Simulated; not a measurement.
**Energy of CdO along an even scaling of the cell**

System: CdO (Fm-3m, 2 atoms in the cell).
Method: Kohn-Sham DFT of a periodic cell, revPBE0, built-in PAW, no spin polarisation.

The 5 runs differ only in the geometry, by an even scaling of the cell at fixed fractional positions. The structure derives from an entry of the Crystallography Open Database.

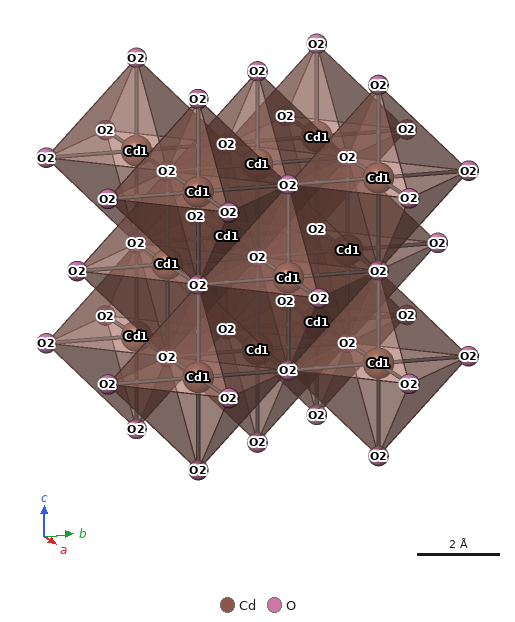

Figure 1. The structure of run 3 (polyhedral view of the cell 4 times as large as that of the calculation, set on its symmetry axes, seen slightly off an axis; polyhedra are completed across the faces of the cell; atoms are numbered from 1 in the order of the input).

## Input of run 3
```yaml
crystal:
  lattice:
    - [0.0, 2.3337310685, 2.3337310685]
    - [2.3337310685, 0.0, 2.3337310685]
    - [2.3337310685, 2.3337310685, 0.0]
  atoms:
    - { symbol: Cd, position: [0.0, 0.0, 0.0] }
    - { symbol: O, position: [0.5, 0.5, 0.5] }
hamiltonian:
  xc: revpbe0
  pseudopotentials: { kind: paw }
kpoints:
  mp_grid: { grid: [5, 5, 5] }
scf:
  occupations: { method: fermi_dirac, width: 0.05 }
output:
  forces: true
  stress: true
  eigenvalues: true
```

Command:
```bash
dft run input.yaml --threads 2 --pin off --max-ram 5632MiB --backend cpu --events-out ev --progress --plain --runs-dir out
```

Lattice vectors (Å) and fractional positions of run 3:
```
   0.000000    2.333731    2.333731
   2.333731    0.000000    2.333731
   2.333731    2.333731    0.000000
Cd  0.000000  0.000000  0.000000
O   0.500000  0.500000  0.500000
```

Run 4 differs from it as follows:
```diff
-    - [0.0, 2.3337310685, 2.3337310685]
-    - [2.3337310685, 0.0, 2.3337310685]
-    - [2.3337310685, 2.3337310685, 0.0]
+    - [0.0, 2.3650600561, 2.3650600561]
+    - [2.3650600561, 0.0, 2.3650600561]
+    - [2.3650600561, 2.3650600561, 0.0]
```

## Results, with one run withheld

| run | volume per atom (Å³) | free energy per atom, from the lowest run given (meV) | pressure (GPa) | gap on the mesh (eV) |
| --- | --- | --- | --- | --- |
| 1 | 12.191 | 40.67 | 13.90 | 1.99 |
| 2 | 12.451 | 21.21 | 9.87 | 1.92 |
| 3 | 12.710 | 8.39 | 6.28 | 1.86 |
| 4 | 13.229 | ? | ? | ? |
| 5 | 13.488 | 0.00 | −2.40 | 1.66 |

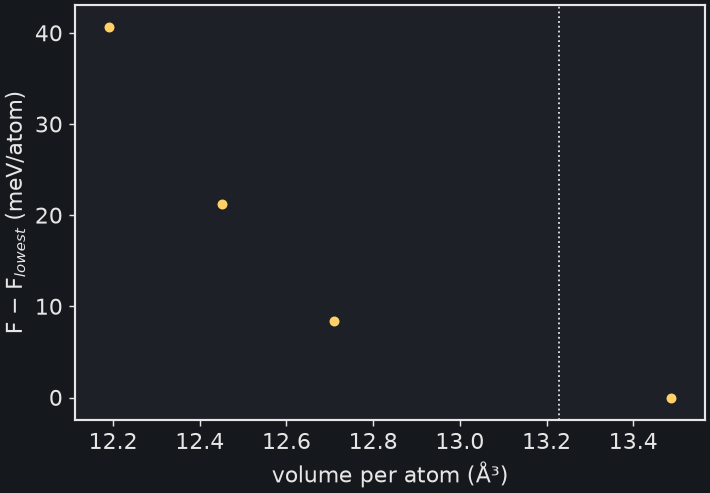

Figure 2. Free energy per atom of the runs given; the dotted line marks run 4.

Estimate the energy of run 4 from the others.

A quadratic polynomial in V^(−2/3) (the Birch–Murnaghan form), fitted to the 4 runs given, misses them by at most 0.16 meV per atom. With x = V^(−2/3) − 0.18376 Å⁻², it reads F = 8.8952 + 4229.3 x + 4.1342e+05 x² (meV per atom). At run 4 it gives −1.91 meV per atom, and the run itself gives −1.78. The slope of the fit gives a pressure −dF/dV of 0.16 GPa there, and the run prints 0.18 GPa. The fit has its minimum at 13.244 Å³ per atom, where V d²F/dV² gives 142 GPa: the bulk modulus at this level, since symmetry fixes the shape and the positions. The gap on the mesh goes, without turning, from 1.99 eV in run 1 to 1.66 eV in run 5; run 4 has 1.73 eV. These are gaps of this functional on this mesh, which can miss the band edges; they aren't the measured gap.

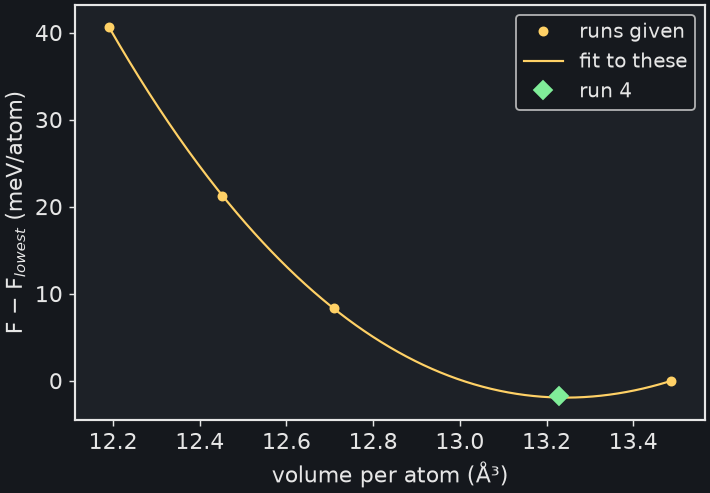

Figure 3. The fit and the withheld run.

## Output, shortened to warnings, some set-up lines, iterations and results (run 4)
```
Warning: output.stress: scf.convergence.dr2_threshold = 1e-7 eV (the SCF's general default) is looser than the 2e-10 eV advised for a printed stress (1e-10 eV for each atom of the cell: 2). What an SCF threshold leaves in a stress goes as its square root, and in the free energy as the threshold itself, and one threshold admits the most on a small cell: of the crystals measured, under no hybrid …
Warning: output.stress: scf.exx.energy_threshold = 1e-6 eV is looser than the 2e-8 eV advised for a stress under a hybrid functional (1e-8 eV for each atom of the cell: 2). Every SCF of the exchange loop can meet its threshold on dr2 while the loop round them stops early: no threshold on dr2 bounds what that leaves in the stress. Set scf.exx.energy_threshold to 2e-8 eV or tighter. The threshold …
Basis set: ecut = 420 eV, 531 PW (Γ), exchange–correlation on 48×48×48 points (8 copies of the dense FFT grid, shifted against one another)
Symmetry: 48 space group operations
k-points: 10 of 125
Initial density: superposition of atomic densities (neutral atoms: chi_scale 0, normalization atom), corrected by the library's trained network
[...]
SCF iter   1: F=—  HF=-8828.520325 eV  |F-HF|=—  |Δ(HF+E_count)|=         —  Δρ=3.59e-3  dr2=2.81e-3  ethr=1.77e-3  ⟨swp⟩=8.0  Hψ=728  notcnv=0
SCF iter   2: F=—  HF=-8828.519875 eV  |F-HF|=—  |Δ(HF+E_count)|=   4.50e-4  Δρ=1.37e-3  dr2=4.20e-4  ethr=1.08e-5  ⟨swp⟩=3.3  Hψ=402  notcnv=0
SCF iter   3: F=—  HF=-8828.519849 eV  |F-HF|=—  |Δ(HF+E_count)|=   2.60e-5  Δρ=4.49e-4  dr2=3.71e-5  ethr=1.44e-7  ⟨swp⟩=2.1  Hψ=616  notcnv=0
SCF iter   4: F=—  HF=-8828.519849 eV  |F-HF|=—  |Δ(HF+E_count)|=   1.54e-7  Δρ=6.72e-5  dr2=4.42e-7  ethr=1.43e-7  ⟨swp⟩=2.3  Hψ=306  notcnv=0
SCF iter   5: F=-8828.519849 eV  HF=-8828.519849 eV  |F-HF|=1.06e-8  |Δ(HF+E_count)|=   2.54e-7  Δρ=1.13e-5  dr2=2.01e-8  ethr=1.70e-9  ⟨swp⟩=3.0  Hψ=380  notcnv=0
[... 7 lines ...]
SCF iter   1: F=—  HF=-8829.648210 eV  |F-HF|=—  |Δ(HF+E_count)|=         —  Δρ=7.39e-5  dr2=5.10e-7  ethr=8.13e-7  ⟨swp⟩=3.6  Hψ=411  notcnv=0
SCF iter   2: F=—  HF=-8829.648211 eV  |F-HF|=—  |Δ(HF+E_count)|=   6.52e-7  Δρ=5.12e-5  dr2=2.73e-7  ethr=1.79e-9  ⟨swp⟩=4.0  Hψ=455  notcnv=0
SCF iter   3: F=—  HF=-8829.648211 eV  |F-HF|=—  |Δ(HF+E_count)|=   2.61e-8  Δρ=1.61e-5  dr2=2.69e-8  ethr=1.01e-9  ⟨swp⟩=3.1  Hψ=329  notcnv=0
SCF iter   4: F=-8829.648211 eV  HF=-8829.648211 eV  |F-HF|=1.03e-8  |Δ(HF+E_count)|=   3.27e-9  Δρ=7.58e-6  dr2=1.17e-8  ethr=9.76e-11  ⟨swp⟩=3.1  Hψ=411  notcnv=0
SCF 3 converged in 4 iterations: F = -8829.648211 eV  dr2 = 1.17e-8
  Residual-converged pass: ⟨swp⟩=2.0  Hψ=297  notcnv=0  max |occ|·‖R‖ = 2.3e-6 eV (tolerance 2.4e-6 eV)  dr2=1.17e-8  dr2_onsite=1.15e-9  max |Δocc| = 6.1e-15
hybrid outer 2: dexx = +6.465e-7 eV, tail = 5.75e-8 eV, Δε = 4.72e-3 eV (about 2.02e-4 eV left of the loop's levels)
hybrid SCF converged: 2 outer / 9 inner (+5 warm-up), last move |dexx| = 6.46e-7 eV, tail = 5.75e-8 eV
Stability not checked: this state was not tested for a lower state beside it, because the functional holds exact exchange (a hybrid, or Hartree-Fock), whose exchange loop this test does not read (fock_operator; see scf.lower_state_search)
Free energy (F): -8829.648211 eV
Frozen-core exchange: fock
Harris-Foulkes:  -8829.648211 eV  (|F-HF|=1.03e-8)
Internal energy: -8829.648211 eV  (E = F + TS)
E sigma→0 (E₀):  -8829.648211 eV
Fermi energy:    11.806148 eV
--- Per-component energies (eV) ---
  E_band       = -438.757948
  E_kinetic    = 681.658488
  E_local      = -3074.664289  (includes V_loc(G=0)·N_el)
  E_nonlocal   = 82.073944
  E_hartree    = 1425.736622
  E_xc         = -193.092666
  E_vxc        = -242.896523  (∫ρ·V_xc dr)
  E_exx        = -118.559317  (= α·E_x^exact, valence–valence)
  E_paw        = -4191.281468  (= ΣΔE_a)
  E_vpaw       = -499.292783  (= ΣTr[D̂ρ^β])
  E_aug_tail   = 0.002332  (compensation charges beyond the density's cutoff)
  E_ewald      = -3440.812571
  E_core_change = -0.709285  (= ΣΔE_core)
  E_smearing   = -0.000000  (= −TS)
  E_closure    = -0.000000  (closes the sum)
  Σ components = -8829.648211   (vs F -8829.648211, Δ=0.00e0)
--- Forces (eV/Å), atoms counted from 1 ---
  atom   1  Cd    -0.00000000     0.00000000     0.00000000
  atom   2  O      0.00000000    -0.00000000    -0.00000000
  max |Σ_I F_I| component: 1.84e-29 eV/Å
--- Stress (GPa, compression-positive) ---
        0.178658       0.000000      -0.000000
        0.000000       0.178658      -0.000000
       -0.000000      -0.000000       0.178658
  P = ⅓ Tr σ = 0.1787 GPa (1.787 kbar)
```

Warnings of the run: the exchange loop's threshold is looser than advised for the stress; the SCF threshold is looser than advised for the printed stress. Points of doubt noted for this run: forces on files of another functional.

Time and hardware: 5 timed runs behind this (revPBE0 single point; inputs of 2 atoms) needed 6.9 to 7.8 s of wall time each (median 7.6 s), on 2 threads of Intel Xeon Platinum 8488C (Sapphire Rapids). The hosts were shared with other jobs. The program was a development build.
